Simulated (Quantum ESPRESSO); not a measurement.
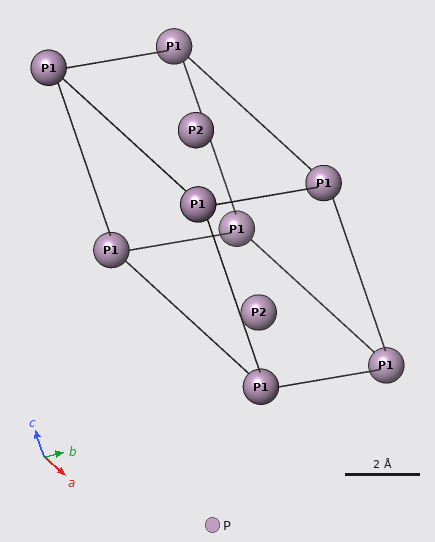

*The input geometry (ball-and-stick view of the cell of the calculation, seen at an oblique angle; atoms are numbered from 1 in the order of the input). An atom can appear more than once, as a periodic image.*

# P: relax calculation (part 1 of 2)

P (P-1, 2 atoms in the cell), computed with Kohn-Sham DFT of a periodic cell, PBE with D3M(BJ), PseudoDojo 0.4.1 SR PBE standard (Quantum ESPRESSO 7.5).

The structure derives from an entry of the Crystallography Open Database. The run did not end well.

The input:
```
&CONTROL
  calculation = 'relax'
  prefix = 'pwscf'
  outdir = './tmp'
  pseudo_dir = './pseudo'
  tprnfor = .true.
  disk_io = 'low'
  nstep = 40
  forc_conv_thr = 0.0004
  etot_conv_thr = 1d-05
/
&SYSTEM
  ibrav = 0
  nat = 2
  ntyp = 1
  ecutwfc = 44
  nbnd = 10
  occupations = 'smearing'
  smearing = 'fd'
  degauss = 0.00999582
  vdw_corr = 'grimme-d3'
  dftd3_version = 6
/
&ELECTRONS
  conv_thr = 4d-10
  electron_maxstep = 120
  mixing_beta = 0.5
/
&IONS
  ion_dynamics = 'bfgs'
/
ATOMIC_SPECIES
P     30.9738 P.upf
CELL_PARAMETERS angstrom
   4.2729048600    4.2729048600    0.0000000000
   4.2729048600   -4.2729048600    0.0000000000
  -4.2729048600    0.0000000000   -4.3780000000
ATOMIC_POSITIONS crystal
P      0.9758904900    0.9877176100    0.9964612400
P      0.5241095100    0.5122823900    0.0035387600
K_POINTS automatic
5 5 5 0 0 0
```

Run on 1 thread of Intel Xeon @ 2.50GHz (Skylake/Cascade Lake), 16 GiB of memory available, shared host.

Launch command:
```bash
OMP_NUM_THREADS=1 pw.x -in pw.in > pw.out
```

Output:
```
This program is part of the open-source Quantum ESPRESSO suite
     for quantum simulation of materials; please cite
         "P. Giannozzi et al., J. Phys.:Condens. Matter 21 395502 (2009);
         "P. Giannozzi et al., J. Phys.:Condens. Matter 29 465901 (2017);
         "P. Giannozzi et al., J. Chem. Phys. 152 154105 (2020);
          URL
     in publications or presentations arising from this work. More details at

     Message from routine setup:
     using ibrav=0 with symmetry is DISCOURAGED, use correct ibrav instead

     G-vector sticks info
     --------------------
     sticks:   dense  smooth     PW     G-vecs:    dense   smooth      PW
     Sum        1829    1829    553                42487    42487    7127

     Using Slab Decomposition

     bravais-lattice index     =            0
     lattice parameter (alat)  =      11.4192  a.u.
     unit-cell volume          =    1078.8195 (a.u.)^3
     number of atoms/cell      =            2
     number of atomic types    =            1
     number of electrons       =        10.00
     number of Kohn-Sham states=           10
     kinetic-energy cutoff     =      44.0000  Ry
     charge density cutoff     =     176.0000  Ry
     scf convergence threshold =      4.0E-10
     mixing beta               =       0.5000
     number of iterations used =            8  plain     mixing
     energy convergence thresh.=      1.0E-05
     force convergence thresh. =      4.0E-04
     Exchange-correlation= PBE
                           (   1   4   3   4   0   0   0)
     nstep                     =           40

     celldm(1)=  11.419237  celldm(2)=   0.000000  celldm(3)=   0.000000
     celldm(4)=   0.000000  celldm(5)=   0.000000  celldm(6)=   0.000000

     crystal axes: (cart. coord. in units of alat)
               a(1) = (   0.707107   0.707107   0.000000 )
               a(2) = (   0.707107  -0.707107   0.000000 )
               a(3) = (  -0.707107   0.000000  -0.724499 )

     reciprocal axes: (cart. coord. in units 2 pi/alat)
               b(1) = (  0.707107  0.707107 -0.690132 )
               b(2) = (  0.707107 -0.707107 -0.690132 )
               b(3) = (  0.000000  0.000000 -1.380265 )

     PseudoPot. # 1 for P  read from file:
     P.upf
     Pseudo is Norm-conserving + core correction, Zval =  5.0
     Generated using ONCVPSP code by D. R. Hamann
     Using radial grid of 1298 points,  6 beta functions with:
                l(1) =   0
                l(2) =   0
                l(3) =   1
                l(4) =   1
                l(5) =   2
                l(6) =   2

     atomic species   valence    mass     pseudopotential
     P                 5.00    30.97380     P ( 1.00)

      2 Sym. Ops., with inversion, found ( 1 have fractional translation)

   Cartesian axes

     site n.     atom                  positions (alat units)
         1        P      tau(   1) = (   0.6838761  -0.0083630  -0.7219347  )
         2        P      tau(   2) = (   0.7303375   0.0083630  -0.0025638  )

     --------------------------------------------
     DFT-D3 Dispersion Correction (3-body terms):
     --------------------------------------------
       Reference C6 values for interpolation:

         atom   Coordination number   C6
         P          0.000           383.38
         P          0.995           361.25
         P          2.010           351.11
         P          2.986           303.38

       Values used:

         atom   Coordination number  R0_AB[au]  C6      C8
         P          0.046            3.309    382.78  21205.68
         P          0.046            3.309    382.78  21205.68

         Molecular C6 ( Ry / a.u.^6 ) =      1531.10

     number of k points=    63  Fermi-Dirac smearing, width (Ry)=  0.0100
                       cart. coord. in units 2pi/alat
        k(    1) = (   0.0000000   0.0000000  -0.0000000), wk =   0.0160000
        k(    2) = (   0.0000000   0.0000000  -0.2760530), wk =   0.0320000
        k(    3) = (   0.0000000   0.0000000  -0.5521060), wk =   0.0320000
        k(    4) = (   0.1414214  -0.1414214  -0.1380265), wk =   0.0320000
        k(    5) = (   0.1414214  -0.1414214  -0.4140795), wk =   0.0320000
        k(    6) = (   0.1414214  -0.1414214  -0.6901325), wk =   0.0320000
        k(    7) = (   0.2828427  -0.2828427  -0.2760530), wk =   0.0320000
        k(    8) = (   0.2828427  -0.2828427  -0.5521060), wk =   0.0320000
        k(    9) = (   0.2828427  -0.2828427  -0.0000000), wk =   0.0320000
        k(   10) = (   0.2828427  -0.0000000  -0.2760530), wk =   0.0320000
        k(   11) = (   0.2828427  -0.0000000  -0.5521060), wk =   0.0320000
        k(   12) = (   0.2828427  -0.0000000  -0.0000000), wk =   0.0320000
        k(   13) = (   0.4242641  -0.1414214  -0.4140795), wk =   0.0320000
        k(   14) = (   0.4242641  -0.1414214  -0.6901325), wk =   0.0320000
        k(   15) = (   0.4242641  -0.1414214   0.1380265), wk =   0.0320000
        k(   16) = (   0.5656854  -0.0000000  -0.5521060), wk =   0.0320000
        k(   17) = (   0.5656854  -0.0000000  -1.1042120), wk =   0.0320000
        k(   18) = (   0.5656854  -0.0000000   0.0000000), wk =   0.0320000
        k(   19) = (  -0.1414214  -0.1414214   0.1380265), wk =   0.0320000
        k(   20) = (   0.1414214   0.1414214   0.1380265), wk =   0.0320000
        k(   21) = (   0.1414214  -0.1414214   0.1380265), wk =   0.0320000
        k(   22) = (  -0.1414214  -0.1414214   0.4140795), wk =   0.0320000
        k(   23) = (   0.1414214   0.1414214   0.4140795), wk =   0.0320000
        k(   24) = (   0.1414214  -0.1414214   0.4140795), wk =   0.0320000
        k(   25) = (  -0.1414214  -0.1414214   0.6901325), wk =   0.0320000
        k(   26) = (  -0.2828427  -0.2828427   0.2760530), wk =   0.0320000
        k(   27) = (   0.2828427   0.2828427   0.2760530), wk =   0.0320000
        k(   28) = (   0.2828427  -0.2828427   0.2760530), wk =   0.0320000
        k(   29) = (  -0.2828427  -0.2828427   0.5521060), wk =   0.0320000
        k(   30) = (   0.2828427   0.2828427   0.5521060), wk =   0.0320000
        k(   31) = (   0.2828427  -0.2828427   0.5521060), wk =   0.0320000
        k(   32) = (  -0.2828427  -0.2828427   0.0000000), wk =   0.0320000
        k(   33) = (   0.2828427  -0.0000000   0.2760530), wk =   0.0320000
        k(   34) = (  -0.0000000   0.2828427   0.2760530), wk =   0.0320000
        k(   35) = (   0.0000000  -0.2828427   0.2760530), wk =   0.0320000
        k(   36) = (   0.2828427  -0.0000000   0.5521060), wk =   0.0320000
        k(   37) = (  -0.0000000   0.2828427   0.5521060), wk =   0.0320000
        k(   38) = (   0.0000000  -0.2828427   0.5521060), wk =   0.0320000
        k(   39) = (  -0.0000000   0.2828427   0.0000000), wk =   0.0320000
        k(   40) = (  -0.4242641  -0.1414214   0.4140795), wk =   0.0320000
        k(   41) = (   0.4242641   0.1414214   0.4140795), wk =   0.0320000
        k(   42) = (  -0.1414214   0.4242641   0.4140795), wk =   0.0320000
        k(   43) = (   0.1414214  -0.4242641   0.4140795), wk =   0.0320000
        k(   44) = (  -0.1414214  -0.4242641  -0.4140795), wk =   0.0320000
        k(   45) = (   0.1414214   0.4242641  -0.4140795), wk =   0.0320000
        k(   46) = (  -0.4242641   0.1414214  -0.4140795), wk =   0.0320000
        k(   47) = (  -0.4242641  -0.1414214   0.6901325), wk =   0.0320000
        k(   48) = (  -0.1414214   0.4242641   0.6901325), wk =   0.0320000
        k(   49) = (  -0.1414214  -0.4242641  -0.6901325), wk =   0.0320000
        k(   50) = (  -0.4242641  -0.1414214  -0.1380265), wk =   0.0320000
        k(   51) = (   0.4242641   0.1414214  -0.1380265), wk =   0.0320000
        k(   52) = (  -0.1414214   0.4242641  -0.1380265), wk =   0.0320000
        k(   53) = (   0.1414214  -0.4242641  -0.1380265), wk =   0.0320000
        k(   54) = (  -0.1414214  -0.4242641   0.1380265), wk =   0.0320000
        k(   55) = (   0.1414214   0.4242641   0.1380265), wk =   0.0320000
        k(   56) = (  -0.4242641   0.1414214   0.1380265), wk =   0.0320000
        k(   57) = (   0.5656854  -0.0000000   0.5521060), wk =   0.0320000
        k(   58) = (  -0.0000000   0.5656854   0.5521060), wk =   0.0320000
        k(   59) = (   0.0000000  -0.5656854   0.5521060), wk =   0.0320000
        k(   60) = (   0.5656854  -0.0000000   1.1042120), wk =   0.0320000
        k(   61) = (  -0.0000000   0.5656854   1.1042120), wk =   0.0320000
        k(   62) = (   0.0000000  -0.5656854   1.1042120), wk =   0.0320000
        k(   63) = (  -0.0000000   0.5656854  -0.0000000), wk =   0.0320000

     Dense  grid:    42487 G-vectors     FFT dimensions: (  50,  50,  50)

     Initial potential from superposition of free atoms

     starting charge       9.9997, renormalised to      10.0000
     Starting wfcs are    8 randomized atomic wfcs +    2 random wfcs

     Self-consistent Calculation

     iteration #  1     ecut=    44.00 Ry     beta= 0.50
     Davidson diagonalization with overlap
     ethr =  1.00E-02,  avg # of iterations =  8.2

     Threshold (ethr) on eigenvalues was too large:
     Diagonalizing with lowered threshold

     Davidson diagonalization with overlap
     ethr =  8.26E-05,  avg # of iterations =  7.6

     total energy              =     -27.11201565 Ry
     estimated scf accuracy    <       0.00836472 Ry

     iteration #  2     ecut=    44.00 Ry     beta= 0.50
     Davidson diagonalization with overlap
     ethr =  8.36E-05,  avg # of iterations =  1.3

     total energy              =     -27.11282628 Ry
     estimated scf accuracy    <       0.00070132 Ry

     iteration #  3     ecut=    44.00 Ry     beta= 0.50
     Davidson diagonalization with overlap
     ethr =  7.01E-06,  avg # of iterations =  3.3

     total energy              =     -27.11298987 Ry
     estimated scf accuracy    <       0.00004475 Ry

     iteration #  4     ecut=    44.00 Ry     beta= 0.50
     Davidson diagonalization with overlap
     ethr =  4.47E-07,  avg # of iterations =  3.5

     total energy              =     -27.11299745 Ry
     estimated scf accuracy    <       0.00000205 Ry

     iteration #  5     ecut=    44.00 Ry     beta= 0.50
     Davidson diagonalization with overlap
     ethr =  2.05E-08,  avg # of iterations =  2.3

     total energy              =     -27.11299814 Ry
     estimated scf accuracy    <       0.00000005 Ry

     iteration #  6     ecut=    44.00 Ry     beta= 0.50
     Davidson diagonalization with overlap
     ethr =  5.39E-10,  avg # of iterations =  3.6

     total energy              =     -27.11299818 Ry
     estimated scf accuracy    <          8.8E-09 Ry

     iteration #  7     ecut=    44.00 Ry     beta= 0.50
     Davidson diagonalization with overlap
     ethr =  8.83E-11,  avg # of iterations =  2.3

     total energy              =     -27.11299818 Ry
     estimated scf accuracy    <          4.7E-10 Ry

     iteration #  8     ecut=    44.00 Ry     beta= 0.50
     Davidson diagonalization with overlap
     ethr =  4.70E-12,  avg # of iterations =  3.3

     End of self-consistent calculation

          k = 0.0000 0.0000-0.0000 (  5233 PWs)   bands (ev):

   -11.5313 -11.0652  -3.1319  -3.0752  -2.9876  -2.3523  -2.2434  -2.1742
     1.9404   4.1866

          k = 0.0000 0.0000-0.2761 (  5289 PWs)   bands (ev):

   -11.4855 -11.1066  -3.2058  -3.1502  -2.8293  -2.6939  -2.2046  -2.1334
     2.5023   3.7181

          k = 0.0000 0.0000-0.5521 (  5322 PWs)   bands (ev):

   -11.4083 -11.1712  -3.4530  -3.3075  -3.2582  -2.1614  -2.1340  -2.0646
     3.2546   3.4916

          k = 0.1414-0.1414-0.1380 (  5297 PWs)   bands (ev):

   -11.4872 -11.1079  -3.1060  -3.0355  -2.9594  -2.4723  -2.3611  -2.2894
     2.4208   4.0283

          k = 0.1414-0.1414-0.4141 (  5320 PWs)   bands (ev):

   -11.4136 -11.1740  -3.2265  -3.1592  -3.1171  -2.4529  -2.2903  -2.2178
     3.2697   3.6311

          k = 0.1414-0.1414-0.6901 (  5314 PWs)   bands (ev):

   -11.3659 -11.2139  -3.4903  -3.2782  -3.2073  -2.2445  -2.1807  -2.0729
     3.4216   4.1514

          k = 0.2828-0.2828-0.2761 (  5324 PWs)   bands (ev):

   -11.3753 -11.2175  -3.0316  -2.9516  -2.8562  -2.7208  -2.5776  -2.4686
     3.4258   3.9262

          k = 0.2828-0.2828-0.5521 (  5310 PWs)   bands (ev):

   -11.3246 -11.2634  -3.2673  -3.1081  -3.0099  -2.5302  -2.4354  -2.2582
     3.7078   3.9796

          k = 0.2828-0.2828-0.0000 (  5330 PWs)   bands (ev):

   -11.4156 -11.1771  -3.1800  -2.9919  -2.9018  -2.6402  -2.5045  -2.2442
     2.9993   3.9160

          k = 0.2828-0.0000-0.2761 (  5313 PWs)   bands (ev):

   -11.4307 -11.1603  -3.2575  -2.9694  -2.8172  -2.7410  -2.5164  -2.1427
     3.0065   3.9170

          k = 0.2828-0.0000-0.5521 (  5318 PWs)   bands (ev):

   -11.3631 -11.2190  -3.3809  -3.3515  -3.0126  -2.4970  -2.2058  -2.0802
     3.7443   3.8509

          k = 0.2828-0.0000-0.0000 (  5315 PWs)   bands (ev):

   -11.4725 -11.1208  -3.1764  -3.0845  -2.9622  -2.5504  -2.2910  -2.1805
     2.4963   3.7211

          k = 0.4243-0.1414-0.4141 (  5324 PWs)   bands (ev):

   -11.3345 -11.2523  -3.3204  -3.1076  -2.9918  -2.5762  -2.4150  -2.1877
     3.7129   3.9747

          k = 0.4243-0.1414-0.6901 (  5310 PWs)   bands (ev):

   -11.3347 -11.2480  -3.3942  -3.3237  -3.0426  -2.4655  -2.1633  -2.1459
     3.7191   3.8469

          k = 0.4243-0.1414 0.1380 (  5314 PWs)   bands (ev):

   -11.3872 -11.2015  -3.2057  -3.1878  -3.1072  -2.3909  -2.3303  -2.2534
     3.2477   3.6217

          k = 0.5657-0.0000-0.5521 (  5327 PWs)   bands (ev):

   -11.3426 -11.2358  -3.5420  -3.2954  -3.1768  -2.3102  -2.1570  -1.9929
     3.4034   4.1650

          k = 0.5657-0.0000-1.1042 (  5310 PWs)   bands (ev):

   -11.3251 -11.2566  -3.4351  -3.4019  -2.9119  -2.6080  -2.0961  -2.0503
     3.6763   3.8072

          k = 0.5657-0.0000 0.0000 (  5343 PWs)   bands (ev):

   -11.3639 -11.2164  -3.5039  -3.3146  -3.2239  -2.1952  -2.0915  -2.0548
     3.2050   3.4986

          k =-0.1414-0.1414 0.1380 (  5297 PWs)   bands (ev):

   -11.4897 -11.1050  -3.0949  -3.0382  -2.9603  -2.4740  -2.3803  -2.2811
     2.4210   4.0610

          k = 0.1414 0.1414 0.1380 (  5297 PWs)   bands (ev):

   -11.4890 -11.1059  -3.0967  -3.0391  -2.9610  -2.4671  -2.3830  -2.2802
     2.4209   4.0493

          k = 0.1414-0.1414 0.1380 (  5297 PWs)   bands (ev):

   -11.4868 -11.1083  -3.1075  -3.0341  -2.9609  -2.4697  -2.3608  -2.2898
     2.4207   4.0230

          k =-0.1414-0.1414 0.4141 (  5320 PWs)   bands (ev):

   -11.4179 -11.1693  -3.2208  -3.1593  -3.1165  -2.4546  -2.3072  -2.2111
     3.2687   3.6586

          k = 0.1414 0.1414 0.4141 (  5320 PWs)   bands (ev):

   -11.4159 -11.1715  -3.2175  -3.1581  -3.1259  -2.4451  -2.3104  -2.2096
     3.2678   3.6564

          k = 0.1414-0.1414 0.4141 (  5320 PWs)   bands (ev):

   -11.4126 -11.1751  -3.2233  -3.1638  -3.1179  -2.4492  -2.2907  -2.2176
     3.2693   3.6299

          k =-0.1414-0.1414 0.6901 (  5314 PWs)   bands (ev):

   -11.3718 -11.2076  -3.4907  -3.2623  -3.2183  -2.2661  -2.1697  -2.0721
     3.4432   4.1512

          k =-0.2828-0.2828 0.2761 (  5324 PWs)   bands (ev):

   -11.3905 -11.2013  -3.0078  -2.9433  -2.8492  -2.7268  -2.6199  -2.4724
     3.4261   3.9584

          k = 0.2828 0.2828 0.2761 (  5324 PWs)   bands (ev):

   -11.3861 -11.2060  -3.0135  -2.9458  -2.8604  -2.7136  -2.6137  -2.4681
     3.4251   3.9469

          k = 0.2828-0.2828 0.2761 (  5324 PWs)   bands (ev):

   -11.3727 -11.2203  -3.0365  -2.9444  -2.8683  -2.7145  -2.5730  -2.4677
     3.4256   3.9206

          k =-0.2828-0.2828 0.5521 (  5310 PWs)   bands (ev):

   -11.3534 -11.2335  -3.2704  -3.0779  -3.0075  -2.5841  -2.4242  -2.2582
     3.7371   3.9915

          k = 0.2828 0.2828 0.5521 (  5310 PWs)   bands (ev):

   -11.3490 -11.2382  -3.2696  -3.0824  -3.0087  -2.5819  -2.4196  -2.2574
     3.7356   3.9851

          k = 0.2828-0.2828 0.5521 (  5310 PWs)   bands (ev):

   -11.3202 -11.2679  -3.2664  -3.1118  -3.0089  -2.5327  -2.4294  -2.2587
     3.7073   3.9766

          k =-0.2828-0.2828 0.0000 (  5330 PWs)   bands (ev):

   -11.4252 -11.1665  -3.1820  -2.9692  -2.8384  -2.7458  -2.4983  -2.2411
     3.0075   3.9273

          k = 0.2828-0.0000 0.2761 (  5313 PWs)   bands (ev):

   -11.4285 -11.1628  -3.2572  -2.9757  -2.8457  -2.7016  -2.5174  -2.1433
     3.0040   3.9128

          k =-0.0000 0.2828 0.2761 (  5313 PWs)   bands (ev):

   -11.4307 -11.1602  -3.2989  -2.8540  -2.8142  -2.7282  -2.6547  -2.0883
     3.0137   3.8633

          k = 0.0000-0.2828 0.2761 (  5313 PWs)   bands (ev):

   -11.4315 -11.1594  -3.2989  -2.8457  -2.7910  -2.7670  -2.6488  -2.0882
     3.0146   3.8649

          k = 0.2828-0.0000 0.5521 (  5318 PWs)   bands (ev):

   -11.3604 -11.2219  -3.3811  -3.3517  -3.0163  -2.4907  -2.2056  -2.0805
     3.7441   3.8452

          k =-0.0000 0.2828 0.5521 (  5318 PWs)   bands (ev):

   -11.3564 -11.2260  -3.4206  -3.3479  -2.9195  -2.6000  -2.2036  -2.0249
     3.6962   3.8451

          k = 0.0000-0.2828 0.5521 (  5318 PWs)   bands (ev):

   -11.3574 -11.2250  -3.4204  -3.3480  -2.9173  -2.6029  -2.2038  -2.0249
     3.6964   3.8471

          k =-0.0000 0.2828 0.0000 (  5315 PWs)   bands (ev):

   -11.4755 -11.1174  -3.2191  -3.0764  -2.8343  -2.6868  -2.3024  -2.1268
     2.5038   3.7385

          k =-0.4243-0.1414 0.4141 (  5324 PWs)   bands (ev):

   -11.3513 -11.2349  -3.3226  -3.0925  -2.9922  -2.5762  -2.4346  -2.1888
     3.7122   3.9951

          k = 0.4243 0.1414 0.4141 (  5324 PWs)   bands (ev):

   -11.3445 -11.2420  -3.3220  -3.0998  -2.9950  -2.5606  -2.4372  -2.1883
     3.7031   3.9898

          k =-0.1414 0.4243 0.4141 (  5324 PWs)   bands (ev):
```

Run time: the Quantum ESPRESSO run behind this (2 atoms in its input) was stopped at its time limit after 19 min of wall time on one thread of Intel Xeon Platinum 8175M (Skylake/Cascade Lake). The machine was shared with other jobs, which can slow a run.
